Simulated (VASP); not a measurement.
System KNbO3 (space group P4mm, No. 99); source of the atomic positions: an entry of the Crystallography Open Database, as set up for an electronic-structure calculation.

```xyz
5
Lattice="3.9960 0.0000 0.0000 0.0000 3.9960 0.0000 0.0000 0.0000 4.0630" Properties=species:S:1:pos:R:3 pbc="T T T"
Nb    1.9980    1.9980    2.0315
K     0.0000    0.0000    0.0731
O     0.0000    1.9980    2.1940
O     1.9980    0.0000    2.1940
O     1.9980    1.9980    0.1788
```

Describe how the polyhedra about Nb are linked (bonds: Nb–O below 2.5 Å).

Nb: NbO6 octahedron, sharing corners with six neighbours.

They form a three-dimensional framework of corner-sharing octahedra.

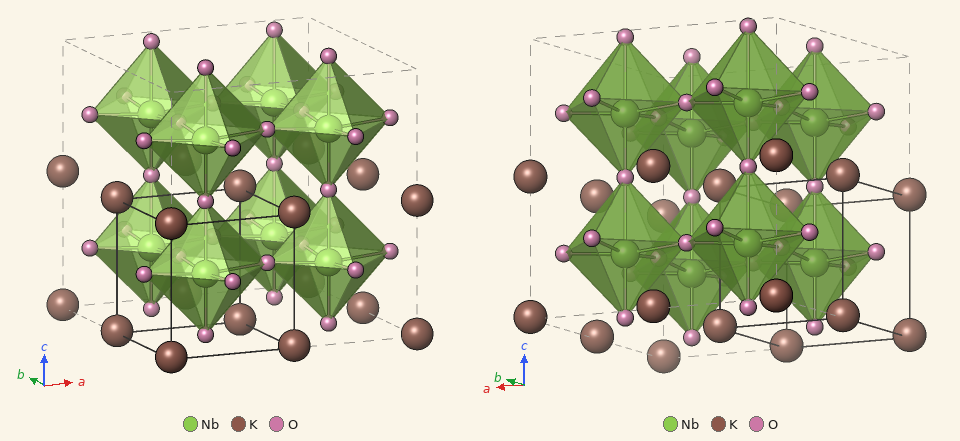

Polyhedra are drawn about Nb (bonds: Nb–O below 2.5 Å); other atoms are plain spheres. Two views of the same piece.

Timing: the PBE single point behind this (5 atoms in its input) needed 35 s of wall time on one MPI rank of Intel Xeon 6975P-C (Granite Rapids). The command was `mpirun -np 1 vasp_std > vasp.out`. The host was shared with other jobs, which can slow a run.
